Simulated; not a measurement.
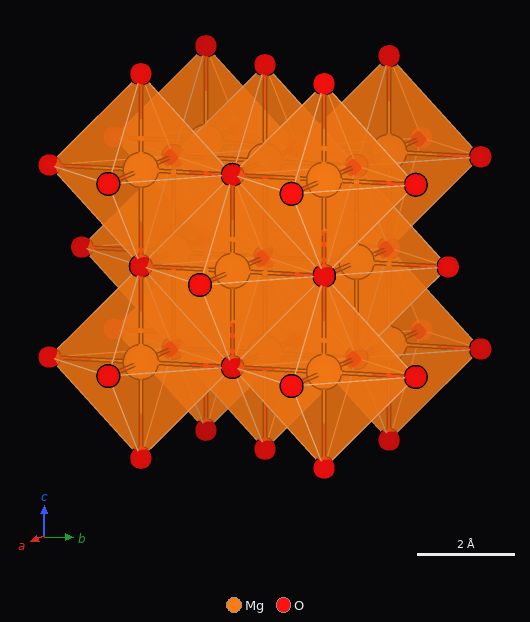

**Figure 1.** The structure as given in the input (polyhedral view of the cell 4 times as large as that of the calculation, set on its symmetry axes, seen slightly off an axis; polyhedra are completed across the faces of the cell).

**Phonon calculation, with input and output: MgO**

MgO (2 atoms in the cell), computed with DFT PBE, scalar-relativistic, plane waves, PAW, no spin polarisation.

The structure derives from an entry of the Crystallography Open Database. It belongs to a series of runs on one base structure; here: zone-centre phonons at 30 GPa.

### The program's output
```
Engine: dft, x86_64-unknown-linux-gnu
Pseudopotentials: kind: paw
Pseudopotential: Mg, paw, valence charge 10, recommended cutoff 420 eV (normal), Mg.paw
Pseudopotential: O, paw, valence charge 6, recommended cutoff 420 eV (normal), O.paw
Functional definition: PBE
  parameter kappa = 0.804
  parameter beta = 0.06672455060314922
  exchange = pbe_x(kappa = kappa, mu = beta*pi^2/3)
  correlation = pbe_c(beta = beta)
Crystal: 2 atoms, lattice volume = 16.590 Å³
Basis set: ecut = 420 eV, 331 PW (Γ), exchange–correlation on 40×40×40 points (8 copies of the dense FFT grid, shifted against one another)
Bands: 12, of which v1, the nominal top of the filled ones, is band 8 counted from 1 (7 counted from 0)
Symmetry: 48 space group operations
k-points: 102 of 1000 (irreducible under 8 space group operations, time reversal used)
Non-local potential: Mg, projectors of the file, l = 0: 3, l = 1: 2, l = 2: 1
Non-local potential: O, projectors of the file, l = 0: 2, l = 1: 2, l = 2: 1
PAW form: soft (Blöchl's): semilocal exchange-correlation on the pseudo side does not see the compensation charge
PAW one-centre angular grid: Mg, 110 points (default); XC on 64 Gauss nodes
PAW one-centre angular grid: O, 110 points (default); XC on 64 Gauss nodes
Initial density: superposition of atomic densities (neutral atoms: chi_scale 0, normalization atom), corrected by the library's trained network
Initial wavefunctions: pseudopotential atomic-orbital guess
Functional: x = pbe(κ = 0.804, μ = 0.2195149727645171), c = pbe(β = 0.06672455060314922)
SCF iter   1: F=—  HF=-2493.920072 eV  |F-HF|=—  |Δ(HF+E_count)|=         —  Δρ=1.67e-3  dr2=3.57e-4  ethr=1.77e-3  ⟨swp⟩=4.8  Hψ=6423  notcnv=0  defer=182
preconditioner: auto → none  [insulator: Δε(μ)=5.970 eV  Ē_g=19.949 eV  n_scr=8 (ndim 8)  ℏωp=25.8 eV  f_vac=0.000  ε∞_Penn≈2.7]
SCF iter   2: F=—  HF=-2493.920047 eV  |F-HF|=—  |Δ(HF+E_count)|=   2.55e-5  Δρ=7.37e-4  dr2=3.46e-5  ethr=2.23e-6  ⟨swp⟩=2.2  Hψ=2905  notcnv=0  defer=202
SCF iter   3: F=—  HF=-2493.920060 eV  |F-HF|=—  |Δ(HF+E_count)|=   1.31e-5  Δρ=2.77e-4  dr2=3.73e-6  ethr=2.16e-7  ⟨swp⟩=2.0  Hψ=1586  notcnv=0  defer=179
SCF iter   4: F=—  HF=-2493.920077 eV  |F-HF|=—  |Δ(HF+E_count)|=   1.72e-5  Δρ=8.11e-5  dr2=4.78e-7  ethr=2.33e-8  ⟨swp⟩=2.0  Hψ=2040  notcnv=0  defer=89
SCF iter   5: F=—  HF=-2493.920077 eV  |F-HF|=—  |Δ(HF+E_count)|=   3.21e-8  Δρ=4.06e-5  dr2=1.22e-7  ethr=2.99e-9  ⟨swp⟩=2.0  Hψ=2040  notcnv=0
SCF iter   6: F=—  HF=-2493.920077 eV  |F-HF|=—  |Δ(HF+E_count)|=   8.78e-8  Δρ=3.67e-6  dr2=8.66e-10  ethr=7.64e-10  ⟨swp⟩=2.0  Hψ=2040  notcnv=0
SCF iter   7: F=—  HF=-2493.920077 eV  |F-HF|=—  |Δ(HF+E_count)|=  3.27e-10  Δρ=1.77e-6  dr2=2.27e-10  ethr=1.00e-12  ⟨swp⟩=7.4  Hψ=6402  notcnv=0
SCF iter   8: F=-2493.920077 eV  HF=-2493.920077 eV  |F-HF|=2.27e-12  |Δ(HF+E_count)|=  1.74e-10  Δρ=1.58e-7  dr2=1.65e-12  ethr=1.00e-12  ⟨swp⟩=5.6  Hψ=4948  notcnv=0
SCF 1 converged in 8 iterations: F = -2493.920077 eV  dr2 = 1.65e-12
  greatest PAW one-centre occupation: 1.000 electrons in one spin orbital (limit 2), on the Mg atom at site 0 (counted from 0), in its partial waves of l = 0
```

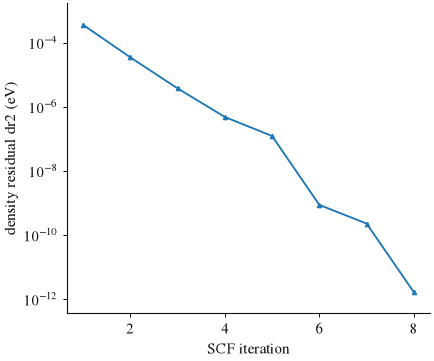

**Figure 2.** Convergence of the self-consistent field: density residual dr2 against the SCF iteration. The residual falls at every step.

```
NSCF: frozen V_eff on 2 k-points
DFPT response loops at Γ: preconditioner auto → none (the input reference at scf.mixing.eps_inf says where Resta's filter doesn't serve); β = 0.50; Broyden in place of MSR1
SCF converged after 8 iterations
Free energy (F): -2493.920077 eV
Harris-Foulkes:  -2493.920077 eV  (|F-HF|=2.27e-12)
Internal energy: -2493.920077 eV  (E = F + TS)
E sigma→0 (E₀):  -2493.920077 eV
Fermi energy:    9.706669 eV
--- Per-component energies (eV) ---
  E_band       = -266.493532
  E_kinetic    = 259.572533
  E_local      = -1526.698990  (includes V_loc(G=0)·N_el)
  E_nonlocal   = 143.109757
  E_hartree    = 527.766793
  E_xc         = -106.437986
  E_vxc        = -136.500141  (∫ρ·V_xc dr)
  E_paw        = -449.802459  (= ΣΔE_a)
  E_vpaw       = -61.512857  (= ΣTr[D̂ρ^β])
  E_aug_tail   = 0.002533  (compensation charges beyond the density's cutoff)
  E_ewald      = -1341.432257
  E_smearing   = -0.000000  (= −TS)
  E_closure    = -0.000000  (closes the sum)
  Σ components = -2493.920077   (vs F -2493.920077, Δ=0.00e0)
--- Band table (eV; the first three rows and the last of 102) ---
  k-point 0: bands = ["-62.2035", "-28.9053", "-28.9053", "-28.9053", "-8.1940", "9.7067", "9.7067", "9.7067", "15.6904", "26.2049", "26.2049", "26.2049"]
  k-point 1: bands = ["-62.2020", "-28.9190", "-28.9065", "-28.9065", "-8.0595", "9.0320", "9.6242", "9.6242", "16.3038", "24.9096", "26.4886", "26.4886"]
  k-point 2: bands = ["-62.1981", "-28.9545", "-28.9098", "-28.9098", "-7.6881", "7.5935", "9.4158", "9.4158", "17.4737", "23.4342", "27.1204", "27.1204"]
  k-point 101: bands = ["-62.1828", "-28.9972", "-28.9752", "-28.9541", "-6.2092", "5.9703", "6.8610", "7.7578", "21.3471", "22.9064", "23.0433", "27.3358"]
--- Phonons (Γ-DFPT): 2 representative perturbations + reference, on 102 of 1000 k-points (Σ response iterations 7) ---
  k mesh reduced under 8 symmetry operations, with k and −k counted as one. Each operation leaves every solved perturbation unchanged. A smaller set is not considered because the run solves the response to a homogeneous field
  ASR residual: 1.165e-4 → 0.000e0 eV/Å²; symmetrization residual: 8.837e-7 eV/Å²
  ASR residual per site (eV/Å²): 1.17e-4 7.34e-5
  Γ frequencies (cm⁻¹): 0.00 0.00 0.00 505.62 505.62 505.62
  ε∞ (high-frequency dielectric tensor):
        3.086847    -0.000000     0.000000
       -0.000000     3.086847    -0.000000
        0.000000     0.000000     3.086847
  ε⁰ (static dielectric tensor: ions relaxed, cell fixed):
        7.595528    -0.000000     0.000000
       -0.000000     7.595528     0.000000
       -0.000000     0.000000     7.595528
  ε⁰ − ε∞ (ionic part):
        4.508681     0.000000    -0.000000
        0.000000     4.508681     0.000000
       -0.000000     0.000000     4.508681
  softest optical mode at Γ: 505.62 cm⁻¹; the repairs (sum rule, projections) moved no ω² at Γ by more than (1.18 cm⁻¹)²
  Born effective charges Z* (e; rows j = field, columns β = displacement):
    site 0:
         1.93634    0.00000   -0.00000
         0.00000    1.93634    0.00000
         0.00000   -0.00000    1.93634
    site 1:
        -1.93634   -0.00000    0.00000
         0.00000   -1.93634   -0.00000
         0.00000    0.00000   -1.93634
  Z* charge neutrality: 1.858e-5 e pre-enforcement
  k-mesh period / interband length: 28.6 Å / 1.24 Å = 23.00 at k = (0.0000, 0.0000, 0.0000), direct gap 5.984 eV — 14 or more, which is no proof of convergence
  optical modes at Γ without the LO–TO term, one row a degenerate level:
      ω (cm⁻¹)  modes    IR ((D/Å)²/amu)
        505.62      3            26.8973
  optical modes at Γ + LO–TO along q̂ = [1.0000, 0.0000, 0.0000]:
      ω (cm⁻¹)  modes    IR ((D/Å)²/amu)
        505.62      2            17.9315
        793.13      1             8.9658
  optical modes at Γ + LO–TO along q̂ = [0.0000, 1.0000, 0.0000]:
      ω (cm⁻¹)  modes    IR ((D/Å)²/amu)
        505.62      2            17.9315
        793.13      1             8.9658
  optical modes at Γ + LO–TO along q̂ = [0.0000, 0.0000, 1.0000]:
      ω (cm⁻¹)  modes    IR ((D/Å)²/amu)
        505.62      2            17.9315
        793.13      1             8.9658
```

### File optical_modes.tsv
```
# format = dft-optical-modes/1
# cell_volume_ang3 = 1.659003790965101e1
# eps_inf = 3.0868466165521182e0 -2.0543252740130514e-32 1.0271626370065257e-32 -4.622231866529366e-33 3.0868466165521173e0 -2.567906592516314e-34 0e0 0e0 3.0868466165521182e0
# One row of degenerate optical modes each, rigid motions of the cell and of its bodies left out; wavenumber_inv_cm is that of the modes' mean omega^2, negative where that is. nan stands for what is not given.
# A row whose q is 0 0 0 is without the LO-TO term; the others hold that term of the approach to the zone centre along q, a Cartesian unit vector.
# oscillator_strength: the sum of Re conj(p) p^T over the row's modes, p that of Z* e/sqrt(mass) over the atoms, about the cell's centre of mass, e the mode's unit eigenvector; ir_intensity: its trace, 23.0708 in its unit to 1 in that of the other. The rows at q 0 0 0 hold the undamped dielectric function at nu cm^-1, of a cell of V A^3: eps_inf + (4.92064e7/V) sum oscillator_strength/(nu_row |nu_row| - nu^2). That is of the vibrations: a cell of net charge Q e and mass M amu holds -(4.92064e7/V) Q^2/(M nu^2) besides, of its free fall, and where the turns of a body are left out the sum lacks their strength.
# q_x	q_y	q_z	wavenumber_inv_cm	degeneracy	ir_intensity[(D/angstrom)^2/amu]	oscillator_strength_xx[e^2/amu]	oscillator_strength_xy[e^2/amu]	oscillator_strength_xz[e^2/amu]	oscillator_strength_yy[e^2/amu]	oscillator_strength_yz[e^2/amu]	oscillator_strength_zz[e^2/amu]
0e0	0e0	0e0	5.056207823694413e2	3	2.6897279550136577e1	3.88619786353788e-1	1.2884320766506078e-34	-4.122982645281928e-34	3.886197863537878e-1	-1.3877787807814457e-17	3.886197863537881e-1
1e0	0e0	0e0	5.056207823694415e2	2	1.7931519700091055e1	4.8013620933987964e-67	1.2884320766506085e-34	-4.122982645281928e-34	3.8861978635378813e-1	1.3877787807814457e-17	3.88619786353788e-1
1e0	0e0	0e0	7.931336329712868e2	1	8.965759850045528e0	3.88619786353788e-1	0e0	0e0	0e0	0e0	0e0
0e0	1e0	0e0	5.056207823694413e2	2	1.7931519700091055e1	3.88619786353788e-1	-8.74838929473374e-67	-4.122982645281928e-34	1.7496778589467476e-66	8.245965290563854e-34	3.88619786353788e-1
0e0	1e0	0e0	7.931336329712868e2	1	8.965759850045524e0	4.271674460319248e-68	1.288432076650608e-34	-1.7037159510084914e-51	3.886197863537879e-1	-5.1387864435170026e-18	6.795105920837973e-35
0e0	0e0	1e0	5.056207823694413e2	2	1.793151970009105e1	3.88619786353788e-1	1.288432076650608e-34	-1.7037159510084914e-51	3.886197863537879e-1	-5.1387864435170026e-18	6.795105920837973e-35
0e0	0e0	1e0	7.931336329712868e2	1	8.965759850045528e0	4.3741946473668704e-67	-8.74838929473374e-67	-4.122982645281928e-34	1.7496778589467476e-66	8.245965290563854e-34	3.88619786353788e-1
```

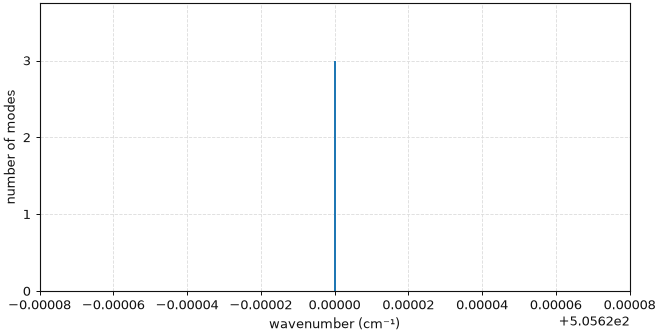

**Figure 3.** Optical phonons at the zone centre (no LO–TO term); neighbouring modes closer than 3 cm⁻¹ are counted in one stick. 3 modes from 506 to 506 cm⁻¹, none imaginary.

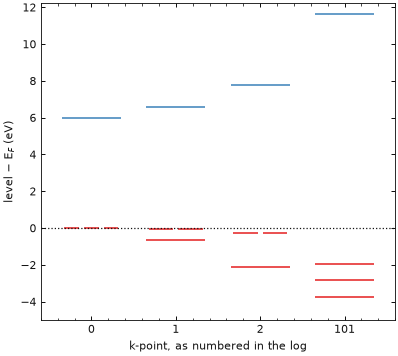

**Figure 4.** Kohn–Sham levels near the Fermi level (dotted) at the few k-points that the log prints; levels within 0.02 eV of each other stand side by side. Among these points the highest filled and lowest empty levels are 5.98 eV apart, which is the gap on the mesh.

This output came from the following input.

### The input
```yaml
crystal:
  lattice:
    - [0.0, 2.0242887472, 2.0242887472]
    - [2.0242887472, 0.0, 2.0242887472]
    - [2.0242887472, 2.0242887472, 0.0]
  atoms:
    - { symbol: Mg, position: [0.0, 0.0, 0.0] }
    - { symbol: O, position: [0.5, 0.5, 0.5] }
basis:
  ecutwfc: 420
kpoints:
  mp_grid: { grid: [10, 10, 10] }
hamiltonian:
  xc: pbe
scf:
  occupations: { method: fixed }
output:
  eigenvalues: true
phonons:
  method: dfpt
  dielectric: true
  rigid_motions: translations
  eigenvectors: true
```

Run as:
```bash
dft run input.yaml --threads 1 --pin off --max-ram 3072MiB --backend cpu --events-out ev --progress --plain --runs-dir out
```

### Summary

| quantity | value |
| --- | --- |
| outcome | converged |
| space group (tolerance 0.01 Å) | Fm-3m (225) |
| electrons treated | 16 |
| free energy | −2493.9201 eV |
| Fermi energy | 9.707 eV |
| gap on the k-point mesh | 5.98 eV |
| ε∞ (xx, yy, zz) | 3.09, 3.09, 3.09 |
| Born charges (mean of the diagonal) | Mg1 (1.94 e); O2 (−1.94 e) |
| hardware | 1 thread of Intel Xeon @ 2.70GHz, 189 GiB of memory available, shared host |
| wall time | 15 s |
| peak memory | 0.38 GiB |
